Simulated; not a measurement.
```yaml
crystal:
  lattice:
    - [4.77554, 0.00000, 0.00000]
    - [-2.38777, 4.13574, 0.00000]
    - [0.00000, 0.00000, 5.32422]
  atoms:
    - { symbol: Si, position: [0.54430, 0.00000, 0.33333] }
    - { symbol: Si, position: [0.00000, 0.54430, 0.66667] }
    - { symbol: Si, position: [0.45570, 0.45570, 0.00000] }
    - { symbol: O, position: [0.11297, 0.40335, 0.89933] }
    - { symbol: O, position: [0.59665, 0.70961, 0.23266] }
    - { symbol: O, position: [0.29039, 0.88703, 0.56600] }
    - { symbol: O, position: [0.40335, 0.11297, 0.10067] }
    - { symbol: O, position: [0.70961, 0.59665, 0.76734] }
    - { symbol: O, position: [0.88703, 0.29039, 0.43400] }
```

Space group P3₁21; computed pressure about 6 GPa in this cell.

Theory: DFT PBE, scalar-relativistic, plane waves, PAW.

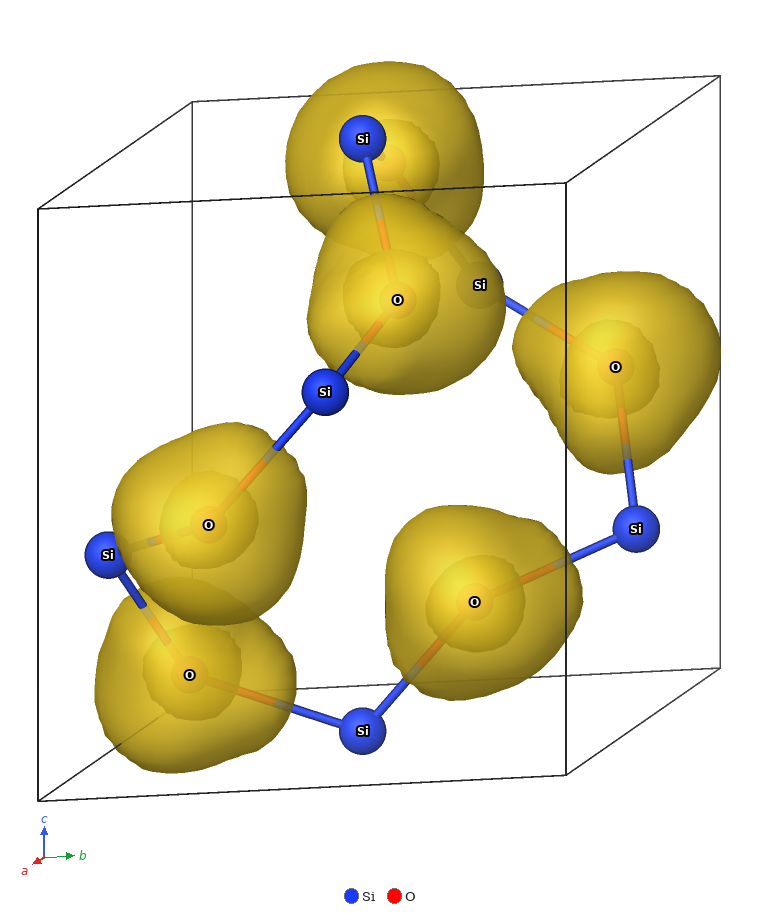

SiO2. Isosurface of the ELF at 0.75 (yellow), seen slightly off an axis. Core shells and regions of very low density are left out. Sticks mark near contacts.

In a PAW calculation such maps are meaningful between the atoms, not at the nuclei.

Describe the localisation domains.

Answer. The surface consists of six regions on O in which the atom's valence shell and bonds are merged, counted in one cell of 9 atoms. Any copies at cell faces, edges or corners count once. Profiles from the grid: Si–O (1.62 Å): the ELF peaks at about 0.85 between the atoms; a shared but strongly polarised pair.

Metal or insulator at this level of theory?

Answer. It is gapped, with a Kohn–Sham gap of 6.1 eV at the computed k-points, an upper bound to the gap of this method.

Cost: the PBE cell relaxation behind this (9 atoms in its input) took 6.1 s of wall time on 4 threads of Arm Neoverse V2, with a peak memory of 0.39 GiB. The command was `dft run input.yaml --threads 4 --pin off --max-ram 10240MiB --backend cpu --events-out ev --progress --plain --runs-dir out`. The host was shared, and the program was a development build.
